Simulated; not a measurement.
## Band-structure calculation of TaRu (part 2 of 2)

Continued. System: TaRu (slab, 16 atoms in the cell). Method: DFT PBE, scalar-relativistic, plane waves, PAW, no spin polarisation; cutoff 420 eV, 8×7×1 k-mesh, Gaussian smearing of 0.1 eV. The structure derives from an entry of the Crystallography Open Database. It belongs to a series of runs on one base structure; here: bands of the relaxed slab.

**Output, continued**
```
  k-point 1: bands = ["-66.3440", "-66.3435", "-66.1205", "-66.1163", "-66.0518", "-66.0518", "-65.7372", "-65.7371", "-61.9319", "-61.9318", "-61.7652", "-61.7651", "-61.7381", "-61.7289", "-61.6901", "-61.6869", "-36.4751", "-36.4718", "-36.3485", "-36.3444", "-36.3405", "-36.3325", "-36.2056", "-36.1895", "-36.1675", "-36.1536", "-36.1427", "-36.1333", "-36.0993", "-36.0987", "-36.0961", "-36.0892", "-35.9979", "-35.9969", "-35.8580", "-35.8579", "-35.7773", "-35.7773", "-35.7415", "-35.7414", "-28.5896", "-28.5879", "-28.4262", "-28.4250", "-28.3742", "-28.3661", "-28.3524", "-28.3279", "-28.3177", "-28.3110", "-28.2628", "-28.2600", "-28.2564", "-28.2348", "-28.2093", "-28.1994", "-28.1952", "-28.1622", "-28.1561", "-28.1485", "-28.0865", "-28.0748", "-28.0521", "-28.0275", "-1.2646", "-0.2116", "1.1197", "1.1833", "1.3635", "1.5046", "1.5621", "1.8352", "1.8910", "1.9320", "2.1227", "2.1733", "2.2212", "2.5254", "2.6053", "2.7568", "2.8607", "2.9411", "2.9718", "3.1050", "3.1266", "3.3554", "3.3941", "3.5331", "3.5854", "3.6467", "3.6666", "3.8091", "3.8645", "3.8835", "4.0609", "4.1134", "4.2032", "4.2919", "4.3781", "4.4136", "4.4770", "4.5771", "4.6731", "4.8440", "4.9226", "4.9509", "5.0291", "5.2219", "5.2864", "5.4056", "5.8589", "6.3570", "6.3803", "6.4840", "6.7186", "6.8118", "6.9073", "7.0119", "7.0992", "7.1730", "7.2819", "7.4516", "7.5459", "7.6117", "7.6848", "7.7868", "7.8053", "8.0380", "8.0444", "8.0958", "8.3051", "8.3831", "8.4167", "8.5811", "8.6228", "8.6561", "8.8635", "8.8987", "9.0622", "9.1484", "9.5330", "9.5617", "9.7205", "9.9306", "9.9594", "10.0931", "10.1615", "10.2556", "10.4586", "10.5493", "10.5801", "10.7688", "10.9185", "10.9345"]
  k-point 2: bands = ["-66.3439", "-66.3434", "-66.1204", "-66.1163", "-66.0517", "-66.0517", "-65.7371", "-65.7370", "-61.9320", "-61.9320", "-61.7653", "-61.7653", "-61.7374", "-61.7304", "-61.6901", "-61.6865", "-36.4737", "-36.4707", "-36.3454", "-36.3422", "-36.3380", "-36.3314", "-36.2040", "-36.1847", "-36.1716", "-36.1582", "-36.1415", "-36.1287", "-36.0974", "-36.0959", "-36.0936", "-36.0873", "-35.9978", "-35.9971", "-35.8572", "-35.8571", "-35.7773", "-35.7773", "-35.7390", "-35.7389", "-28.5927", "-28.5900", "-28.4321", "-28.4270", "-28.3767", "-28.3685", "-28.3571", "-28.3330", "-28.3308", "-28.3078", "-28.2684", "-28.2624", "-28.2585", "-28.2433", "-28.2207", "-28.2022", "-28.1962", "-28.1690", "-28.1605", "-28.1485", "-28.0924", "-28.0759", "-28.0505", "-28.0211", "-0.8464", "0.1695", "1.0838", "1.4718", "1.5008", "1.6114", "1.7093", "1.8227", "1.9809", "2.1326", "2.2923", "2.4270", "2.5480", "2.6707", "2.7951", "2.8438", "2.8506", "3.0275", "3.0903", "3.1749", "3.2494", "3.3371", "3.4323", "3.5695", "3.6427", "3.7323", "3.7787", "3.8599", "3.9034", "4.0002", "4.0708", "4.1416", "4.1603", "4.2800", "4.3261", "4.4782", "4.5169", "4.5225", "4.6382", "4.6928", "4.8145", "4.8780", "5.0903", "5.1789", "5.2240", "5.2557", "5.5867", "5.7861", "6.0118", "6.0650", "6.3006", "6.4734", "6.6655", "6.7619", "7.0177", "7.1041", "7.2640", "7.3679", "7.4229", "7.4701", "7.5993", "7.6927", "7.7079", "7.9007", "8.0023", "8.0575", "8.0978", "8.1401", "8.3480", "8.3890", "8.4344", "8.6486", "8.7231", "8.8061", "8.9123", "8.9948", "9.0466", "9.1864", "9.3881", "9.5089", "9.5618", "9.7821", "9.9355", "10.1304", "10.2220", "10.3360", "10.4210", "10.8592", "10.9455", "11.2327"]
  k-point 28: bands = ["-66.3433", "-66.3432", "-66.1197", "-66.1166", "-66.0514", "-66.0514", "-65.7365", "-65.7364", "-61.9324", "-61.9324", "-61.7667", "-61.7666", "-61.7372", "-61.7301", "-61.6908", "-61.6887", "-36.4766", "-36.4740", "-36.3453", "-36.3439", "-36.3341", "-36.3311", "-36.2036", "-36.1914", "-36.1635", "-36.1474", "-36.1445", "-36.1347", "-36.0935", "-36.0906", "-36.0870", "-36.0836", "-35.9973", "-35.9971", "-35.8540", "-35.8539", "-35.7670", "-35.7669", "-35.7420", "-35.7420", "-28.5885", "-28.5874", "-28.4656", "-28.4543", "-28.3914", "-28.3767", "-28.3706", "-28.3383", "-28.3188", "-28.3091", "-28.3040", "-28.2771", "-28.2491", "-28.2458", "-28.2061", "-28.2036", "-28.1856", "-28.1565", "-28.1463", "-28.1426", "-28.0878", "-28.0760", "-28.0527", "-28.0313", "1.1855", "1.3872", "1.4885", "1.6248", "1.7436", "1.8771", "1.9349", "1.9978", "2.0634", "2.1774", "2.4212", "2.5017", "2.6838", "2.7851", "2.8816", "2.9566", "3.0295", "3.1410", "3.1746", "3.2244", "3.3573", "3.3755", "3.4026", "3.4297", "3.5266", "3.5964", "3.6957", "3.7658", "3.8597", "3.9039", "3.9825", "4.0516", "4.0657", "4.1507", "4.2582", "4.2760", "4.3865", "4.4747", "4.5894", "4.6250", "4.6641", "4.7844", "4.8961", "4.9714", "5.0748", "5.2001", "5.2455", "5.4908", "5.8350", "5.8999", "6.0779", "6.1038", "6.4501", "6.6595", "6.7668", "6.9556", "7.1571", "7.2675", "7.2848", "7.3572", "7.4247", "7.5755", "7.6465", "7.7339", "7.7921", "7.8870", "7.9033", "8.0145", "8.1263", "8.1482", "8.2488", "8.3491", "8.4384", "8.4985", "8.7984", "8.8912", "9.0617", "9.1150", "9.3762", "9.5224", "9.5358", "9.7416", "9.8076", "9.8585", "10.0587", "10.1049", "10.3972", "10.4971", "10.6349", "10.7340"]
--- Löwdin populations: 16 sites ---
  site symbol       q [e]
     0     Ta     12.6233
     1     Ru     16.2158
     2     Ta     12.6225
     3     Ru     16.1715
     4     Ta     12.6643
     5     Ru     16.0763
     6     Ta     12.6622
     7     Ru     16.1405
     8     Ta     12.6622
     9     Ru     16.1405
    10     Ta     12.6643
    11     Ru     16.0763
    12     Ta     12.6226
    13     Ru     16.1715
    14     Ta     12.6234
    15     Ru     16.2158
  spilling = 0.007100 (of n_electrons = 232.000000)
```

**File populations.tsv**
```
# site	symbol	l	j	q
# orbitals = lowdin
# n_electrons = 232.000000
# spilling = 0.007100
0	Ta	0_5S	-	1.965699
0	Ta	0_6S	-	0.999196
0	Ta	1_5P	-	5.982097
0	Ta	2_5D	-	3.676354
1	Ru	0_4S	-	1.962510
1	Ru	0_5S	-	0.888190
1	Ru	1_4P	-	5.981076
1	Ru	2_4D	-	7.384040
2	Ta	0_5S	-	1.956300
2	Ta	0_6S	-	0.914947
2	Ta	1_5P	-	5.989135
2	Ta	2_5D	-	3.762164
3	Ru	0_4S	-	1.955554
3	Ru	0_5S	-	0.868443
3	Ru	1_4P	-	5.985488
3	Ru	2_4D	-	7.362010
4	Ta	0_5S	-	1.951330
4	Ta	0_6S	-	0.892716
4	Ta	1_5P	-	5.988846
4	Ta	2_5D	-	3.831361
5	Ru	0_4S	-	1.952756
5	Ru	0_5S	-	0.824908
5	Ru	1_4P	-	5.987170
5	Ru	2_4D	-	7.311429
6	Ta	0_5S	-	1.952981
6	Ta	0_6S	-	0.870189
6	Ta	1_5P	-	5.989403
6	Ta	2_5D	-	3.849616
7	Ru	0_4S	-	1.953863
7	Ru	0_5S	-	0.827646
7	Ru	1_4P	-	5.986603
7	Ru	2_4D	-	7.372400
8	Ta	0_5S	-	1.952982
8	Ta	0_6S	-	0.870189
8	Ta	1_5P	-	5.989403
8	Ta	2_5D	-	3.849619
9	Ru	0_4S	-	1.953863
9	Ru	0_5S	-	0.827646
9	Ru	1_4P	-	5.986603
9	Ru	2_4D	-	7.372400
10	Ta	0_5S	-	1.951330
10	Ta	0_6S	-	0.892717
10	Ta	1_5P	-	5.988846
10	Ta	2_5D	-	3.831367
11	Ru	0_4S	-	1.952757
11	Ru	0_5S	-	0.824909
11	Ru	1_4P	-	5.987170
11	Ru	2_4D	-	7.311428
12	Ta	0_5S	-	1.956301
12	Ta	0_6S	-	0.914948
12	Ta	1_5P	-	5.989135
12	Ta	2_5D	-	3.762187
13	Ru	0_4S	-	1.955555
13	Ru	0_5S	-	0.868444
13	Ru	1_4P	-	5.985488
13	Ru	2_4D	-	7.362009
14	Ta	0_5S	-	1.965699
14	Ta	0_6S	-	0.999199
14	Ta	1_5P	-	5.982097
14	Ta	2_5D	-	3.676369
15	Ru	0_4S	-	1.962510
15	Ru	0_5S	-	0.888190
15	Ru	1_4P	-	5.981076
15	Ru	2_4D	-	7.383984
```

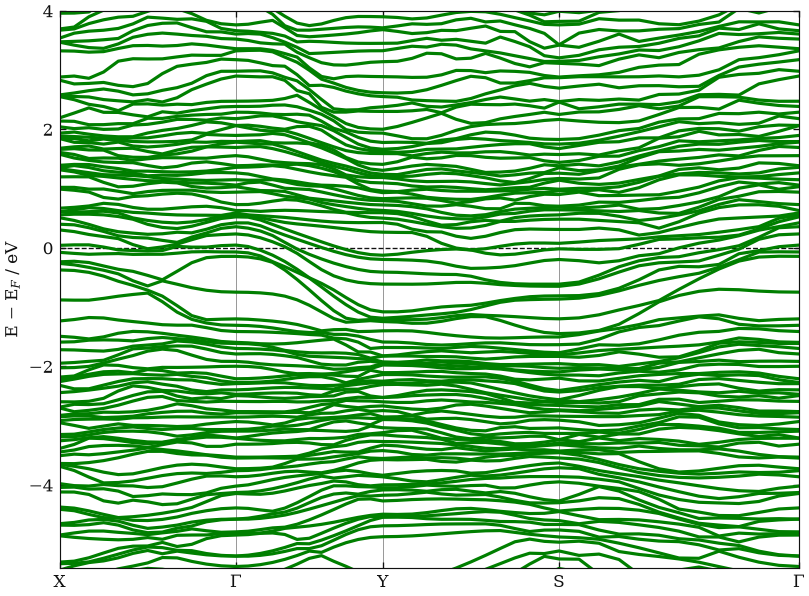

Fig. 1: Band structure along X–Γ–Y–S–Γ, with energies from the Fermi level. Bands cross the Fermi level: a metal at this level of theory.

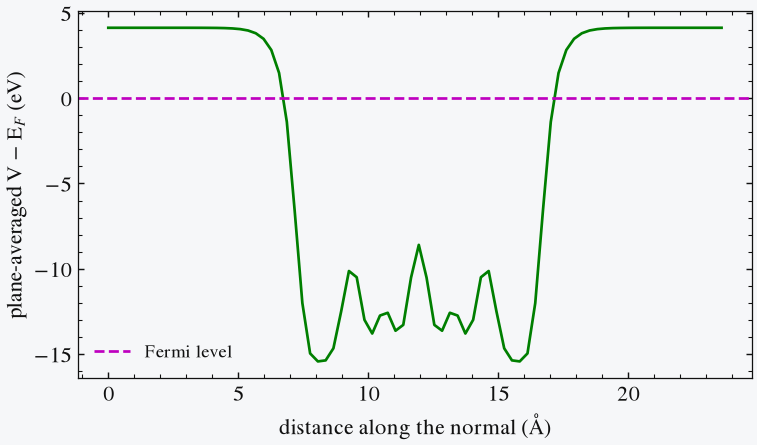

Fig. 2: Plane average of the electrostatic potential energy of an electron across the cell, from the Fermi level. The vacuum level lies 4.12 eV above the Fermi level.

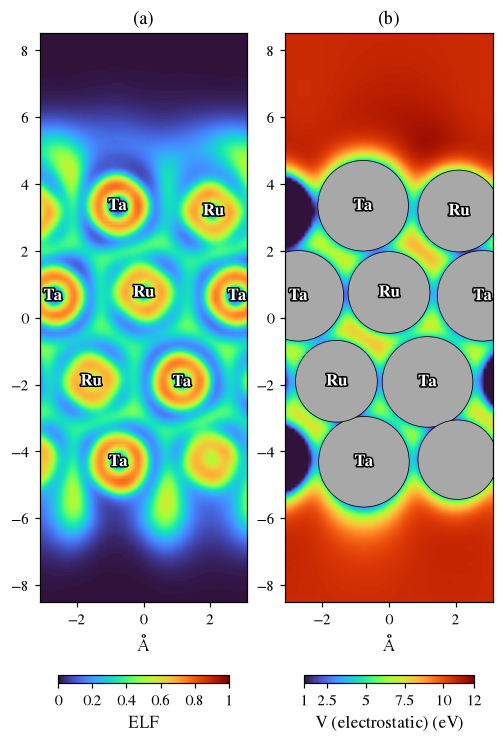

Fig. 3: (a) ELF; (b) electrostatic potential energy of an electron on the (100) plane of the calculation cell, a cut from vacuum to vacuum. Grey discs, where drawn, cover atomic cores. Atoms in the plane: Ta and Ru. Ta–Ru (2.55 Å): the ELF is about 0.35 at the midpoint; no localised pair between them. Ta–Ru (2.64 Å): the ELF is about 0.40 at the midpoint; no shared electron pair. Ta–Ru (2.71 Å): the ELF is about 0.40 at the midpoint; no shared electron pair. Ta–Ru (2.80 Å): the ELF is about 0.25 at the midpoint (no shared electron pair). Ta–Ru (2.87 Å): the ELF is about 0.30 at the midpoint; no shared electron pair. The strong features right at Ta and Ru lie inside the PAW spheres (semicore, d or f shells) and say nothing about bonding. The plotted fields are those of the smooth pseudo-waves, so they aren't physical inside the PAW spheres.

The run was set up as follows.

**The input**
```yaml
crystal:
  lattice:
    - [4.5886137093, 0.0, 0.0]
    - [-0.5171399633, 5.4890028381, 0.0]
    - [0.0, 0.0, 23.8855007577]
  atoms:
    - { symbol: Ta, position: [0.5691818275, 0.1185853285, 0.319588376] }
    - { symbol: Ru, position: [0.5415330725, 0.6250734895, 0.3222243589] }
    - { symbol: Ta, position: [0.0509021038, 0.7780280646, 0.3597041705] }
    - { symbol: Ru, position: [0.0594990302, 0.2597056532, 0.3662996126] }
    - { symbol: Ta, position: [0.5573209444, 0.4628399201, 0.4195864236] }
    - { symbol: Ru, position: [0.5517120829, 0.9679890214, 0.420449131] }
    - { symbol: Ta, position: [0.0735352795, 0.1311909024, 0.4725149627] }
    - { symbol: Ru, position: [0.0521031535, 0.637472087, 0.4683332017] }
    - { symbol: Ta, position: [0.5837010951, 0.7639825459, 0.5274846045] }
    - { symbol: Ru, position: [0.6051365459, 0.2577036854, 0.5316667137] }
    - { symbol: Ta, position: [0.0999159646, 0.4323360431, 0.5804135843] }
    - { symbol: Ru, position: [0.1055241233, 0.9271877017, 0.5795510454] }
    - { symbol: Ta, position: [0.6063356433, 0.1171472249, 0.6402957955] }
    - { symbol: Ru, position: [0.5977368846, 0.6354683142, 0.6337004258] }
    - { symbol: Ta, position: [0.0880552309, 0.7765905703, 0.6804116803] }
    - { symbol: Ru, position: [0.1157047477, 0.2701009612, 0.6777759133] }
basis:
  ecutwfc: 420
kpoints:
  mp_grid: { grid: [8, 7, 1] }
  band_path:
    path: [[0.5, 0, 0], [0, 0, 0], [0, 0.5, 0], [0.5, 0.5, 0], [0, 0, 0]]
    npoints: 12
hamiltonian:
  xc: pbe
scf:
  occupations: { method: gaussian, width: 0.1 }
  n_extra_bands: 38
output:
  forces: true
  eigenvalues: true
  populations: true
  fatbands: true
  write_density: true
  write_potential: true
  elf: true
  volumetric_format: npy
efield:
  axis: 3
  dipole_correction: true
  ramp_width: 0.04
```

Launched with:
```bash
dft run input.yaml --threads 8 --pin off --max-ram 15360MiB --backend cpu --events-out ev --progress --plain --runs-dir out
```

**Key numbers**

```json
{"quantity": "outcome", "value": "converged"}
{"quantity": "electrons treated", "value": "232"}
{"quantity": "free energy", "value": "−126485.0528 eV"}
{"quantity": "work function, top face", "value": "4.12 eV"}
{"quantity": "work function, bottom face", "value": "4.12 eV"}
{"quantity": "Fermi energy", "value": "6.649 eV"}
{"quantity": "gap on the k-point mesh", "value": "none (metallic)"}
{"quantity": "work function (upper face)", "value": "4.12 eV"}
{"quantity": "largest force (length of the vector)", "value": "0.020 eV/Å"}
{"quantity": "hardware", "value": "8 threads of Intel Xeon @ 2.60GHz (Ice Lake), 24 GiB of memory available, shared host"}
{"quantity": "wall time", "value": "1.8 min (CPU time 14 min)"}
{"quantity": "peak memory", "value": "6 GiB"}
```

Warnings of the run: the exchange-correlation potential is rough where the density is thin. Spin–orbit coupling is left out, which matters for Ta.
